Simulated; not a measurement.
Run report: Si36N, geometry relaxation (part 4 of 4)

Continued. System: Si36N (defect cell, 37 atoms in the cell). Method: DFT PBE, scalar-relativistic, plane waves, PAW, spin-polarised; cutoff 420 eV, 2×2×2 k-mesh, Gaussian smearing of 0.02 eV, collinear spins. The structure derives from a Materials Project entry. It belongs to a series of runs on one base structure; here: N interstitial, charge +0, atoms relaxed at the host's cell.

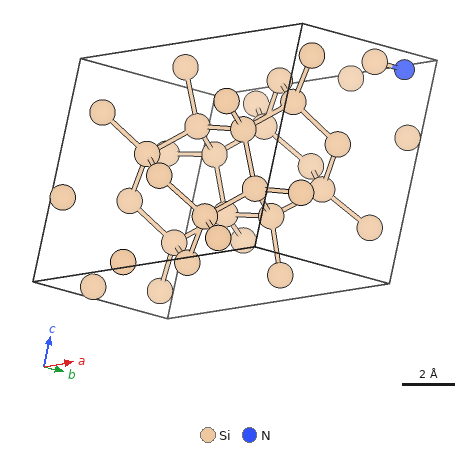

Fig. 1: The geometry at step 7 of the log (ball-and-stick view of the cell of the calculation, seen at an oblique angle).

**Trajectory as extended XYZ (Å, eV, eV/Å), 3 of the 13 frames kept, from step=1 to step=13**
```
37
Lattice="-5.7769 3.3353 -6.3650 5.7769 3.3353 -6.3650 0.0000 -6.6706 -6.3650" Properties=species:S:1:pos:R:3:forces:R:3 step=1 energy=-23266.69177
Si   -1.9256   -1.1118   -5.9645    0.0117  -0.0303   0.0870
Si   -3.6255    2.2888   -5.8381   -2.2169  -0.2681  -0.2283
Si    1.9256   -1.1118   -5.9645    0.0542   0.0541  -0.0101
Si    0.0000    2.2235  -12.3295    0.0000   0.4100  -0.0708
Si    0.0000    2.2235   -5.9645    0.1215  -0.0814  -0.0451
Si    0.0781   -4.4139   -5.9879   -0.8197  -1.0863   0.7829
Si   -1.9256   -1.1118  -12.3295   -0.1200   0.0027  -0.1553
Si    3.8081    2.2841   -5.8766    0.5399  -1.5891  -1.6144
Si    1.9256   -1.1118  -12.3295    0.1085  -0.0484  -0.0392
Si    0.0000   -2.2235   -2.7820   -0.0796   0.3197   0.0409
Si   -1.9256    1.1118   -2.7820    0.0198  -0.2135   0.6342
Si   -1.9256    1.1118   -9.1470   -0.0407  -0.0014  -0.0016
Si    1.9256    1.1118   -9.1470   -0.0420  -0.0139   0.0868
Si    1.9256    1.1118   -2.7820    0.1734  -0.0245  -0.2910
Si   -3.9113   -2.1212   -9.1182    1.3054  -1.1271   0.2744
Si    0.0000   -2.2235   -9.1470   -0.0485  -0.0221   0.0550
Si   -0.0699    4.3620   -9.1603    0.9320   0.6180   0.4717
Si    3.8748   -2.2132   -9.1404   -0.3949  -0.6040  -0.0908
Si    3.8513    2.2235   -9.9481    0.0503   0.0494  -0.0973
Si    1.9064   -1.0865  -16.2168   -0.4571   0.3836  -0.2558
Si   -3.8513    2.2235   -9.9481   -0.0179   0.0394  -0.0187
Si    0.0000    2.2235   -9.9481    0.0551  -0.6807  -0.2621
Si    0.0000   -4.4471   -9.9481    0.0400  -0.0138   0.0562
Si    0.0197    2.2151  -16.2439   -0.7198   0.2696  -1.4681
Si   -1.9256   -1.1118   -9.9481   -0.0752   0.0484   0.0221
Si   -1.8444   -1.1657  -16.4259   -0.3488   1.0457   1.9822
Si    1.9256   -1.1118   -9.9481    0.1046  -0.0127  -0.0163
Si   -0.0420    4.4933  -13.1599    0.7466   0.1389   0.8581
Si    3.8148   -2.3340  -13.0705    0.6048   2.1300  -0.8481
Si   -1.9256    1.1118   -6.7656    0.7382  -0.4478  -0.3151
Si    1.9256    1.1118   -6.7656   -0.0818   0.0140  -0.0053
Si   -3.8519   -2.2727  -13.1626    0.4203   0.4709   0.2313
Si    1.9256    1.1118  -13.1306   -0.0038   0.1149   0.2050
Si    0.0000   -2.2235   -6.7656   -0.0203   0.3686  -0.2251
Si    0.0000   -2.2235  -13.1306   -0.1945  -0.0603  -0.0421
Si   -1.9256    1.1118  -13.1306   -0.0441  -0.0621   0.0845
N    -0.0454    0.0292  -17.4738   -0.3009  -0.0902   0.2283
37
Lattice="-5.7769 3.3353 -6.3650 5.7769 3.3353 -6.3650 0.0000 -6.6706 -6.3650" Properties=species:S:1:pos:R:3:forces:R:3 step=7 energy=-23269.89043
Si   -1.9095   -1.1143   -5.9760   -0.0286  -0.0338   0.0416
Si   -3.8407    2.2214   -6.0159   -0.0300   0.0412  -0.0043
Si    1.9247   -1.0784   -5.9244    0.0898   0.0003   0.1321
Si    0.0338    2.2345  -12.3022    0.0012   0.0472   0.0953
Si    0.0328    2.2133   -5.9432    0.0586  -0.0061   0.0575
Si   -0.0057   -4.4383   -6.0229    0.0938  -0.0931  -0.0171
Si   -1.9244   -1.1222  -12.3100    0.0282   0.0333  -0.0395
Si    4.0794    2.3776   -5.9970    0.3176   0.2288  -1.1408
Si    1.9595   -1.1009  -12.3096    0.0700  -0.0430   0.0430
Si    0.0255   -2.3043   -2.8413    0.0906  -0.2230  -0.0718
Si   -1.9416    1.1406   -2.8668   -0.0601   0.1501  -0.0367
Si   -1.9094    1.0986   -9.1357   -0.0680   0.0396  -0.0198
Si    1.9829    1.1419   -9.0952   -0.0402  -0.0045   0.0818
Si    1.9731    1.1476   -2.8452    0.3358   0.1267  -0.1245
Si   -3.8602   -2.2537   -9.1609   -0.1614   0.0202  -0.0294
Si   -0.0049   -2.2075   -9.1364   -0.0575  -0.0102  -0.0412
Si    0.0771    4.3559   -9.0272   -0.0052   0.1988   0.0500
Si    3.7741   -2.1204   -8.9814    0.2833  -0.2537   0.1228
Si    3.8998    2.2258   -9.9617    0.0256  -0.0170  -0.0014
Si    1.8758   -1.1177  -16.3830    0.2194  -0.1466   0.1568
Si   -3.8352    2.2297   -9.9288   -0.0886  -0.0356   0.0014
Si    0.0287    2.1947   -9.9170    0.1228  -0.0502  -0.0043
Si    0.0200   -4.4305   -9.9482   -0.0279  -0.0134  -0.0331
Si   -0.0529    2.0786  -16.4022   -0.0062   0.4858   0.3442
Si   -1.9388   -1.1198   -9.9403   -0.0327  -0.0544   0.0079
Si   -1.6982   -0.9886  -16.1538   -0.2110   0.1016   1.5557
Si    1.9057   -1.0743   -9.9225    0.0812   0.0230   0.0108
Si    0.0512    4.4139  -13.2101    0.0105  -0.1504  -0.3126
Si    3.8545   -2.1557  -13.2523   -0.1788   0.1213  -0.3582
Si   -1.8959    1.1087   -6.7637   -0.0008   0.0366  -0.0129
Si    2.0084    1.1542   -6.6820    0.2559   0.2162   0.1668
Si   -3.8380   -2.2132  -13.1769    0.0212   0.0231  -0.0587
Si    1.9346    1.1084  -13.1413   -0.0492  -0.0040  -0.0219
Si    0.0248   -2.2089   -6.7675    0.0001   0.1013  -0.0200
Si    0.0323   -2.2363  -13.0531    0.0389   0.0010   0.0563
Si   -1.9270    1.1375  -13.0146    0.0009   0.1625   0.0197
N    -0.8047   -0.2328  -17.4102   -1.0991  -1.0192  -0.5956
37
Lattice="-5.7769 3.3353 -6.3650 5.7769 3.3353 -6.3650 0.0000 -6.6706 -6.3650" Properties=species:S:1:pos:R:3:forces:R:3 step=13 energy=-23270.93650
Si   -1.8921   -1.0925   -5.9910   -0.0009   0.0002   0.0017
Si   -3.8621    2.2307   -5.9765    0.0003  -0.0004   0.0002
Si    1.9478   -1.0654   -5.9445    0.0006  -0.0011  -0.0005
Si    0.0485    2.2854  -12.2924    0.0022   0.0007  -0.0014
Si    0.0511    2.2203   -5.9450   -0.0001  -0.0026   0.0001
Si    0.0011   -4.4599   -5.9764   -0.0018  -0.0005   0.0019
Si   -1.8947   -1.0937  -12.2788   -0.0001  -0.0006   0.0000
Si    3.9353    2.2722   -6.3226   -0.0009  -0.0024   0.0038
Si    2.0040   -1.1002  -12.2927   -0.0009  -0.0036   0.0016
Si    0.0711   -2.2404   -2.9007    0.0004   0.0000  -0.0010
Si   -1.9046    1.1818   -2.9010    0.0002   0.0023   0.0001
Si   -1.8822    1.1368   -9.1293    0.0002   0.0003  -0.0010
Si    1.9664    1.1350   -9.1690   -0.0043   0.0011  -0.0007
Si    1.9330    1.1159   -2.7262    0.0022   0.0042   0.0018
Si   -3.8327   -2.2127   -9.1365   -0.0006  -0.0008   0.0015
Si    0.0435   -2.1984   -9.1296    0.0011   0.0000   0.0025
Si    0.1019    4.4303   -8.9747   -0.0021  -0.0002   0.0000
Si    3.8876   -2.1271   -8.9747   -0.0002  -0.0010   0.0009
Si    3.8959    2.2493   -9.9809    0.0008  -0.0004  -0.0005
Si    1.8995   -1.0888  -16.3380    0.0001  -0.0004   0.0006
Si   -3.7950    2.2577   -9.9519    0.0016  -0.0002  -0.0014
Si    0.0390    2.2677   -9.9147    0.0016   0.0003   0.0006
Si    0.0578   -4.4151   -9.9523    0.0018  -0.0017  -0.0002
Si    0.0067    2.1896  -16.3376   -0.0002  -0.0010  -0.0022
Si   -1.8991   -1.0965   -9.9075    0.0002   0.0016  -0.0007
Si   -1.8480   -1.0671  -15.9460    0.0015  -0.0004  -0.0003
Si    1.9835   -1.1000   -9.9148    0.0006  -0.0017  -0.0017
Si    0.0932    4.4202  -13.2973   -0.0019   0.0008   0.0006
Si    3.8749   -2.1292  -13.2974    0.0003  -0.0015  -0.0006
Si   -1.8980    1.1504   -6.7486    0.0002   0.0032   0.0016
Si    1.9463    1.1237   -6.8077    0.0051   0.0052  -0.0001
Si   -3.8275   -2.2098  -13.0919   -0.0022  -0.0027  -0.0007
Si    1.9474    1.1243  -13.1168   -0.0018   0.0030  -0.0017
Si    0.0474   -2.2190   -6.7485    0.0012  -0.0004  -0.0016
Si    0.0717   -2.2113  -13.0047    0.0005  -0.0005   0.0011
Si   -1.8799    1.1679  -13.0044   -0.0009   0.0004  -0.0006
N    -1.3274   -0.7674  -17.4981   -0.0038   0.0006  -0.0040
```

**Summary**

- outcome: converged
- electrons treated: 149
- free energy: −23270.9365 eV
- Fermi energy: 6.033 eV
- gap on the k-point mesh: none (metallic)
- net moment of the cell: 0.00 μB
- integrated absolute moment: 0.00 μB
- final volume: 735.84 Å³
- largest force (length of the vector) at the end: 0.007 eV/Å
- hardware: 4 threads of Intel Xeon @ 2.50GHz (Skylake/Cascade Lake), 32 GiB of memory available, shared host
- wall time: 8.3 min (CPU time 32 min)
- peak memory: 2.1 GiB

**Notes**

The electronic state found may not be the lowest one. Notes on the run: a screening estimate came out negative during mixing; starting moments were lost or changed.
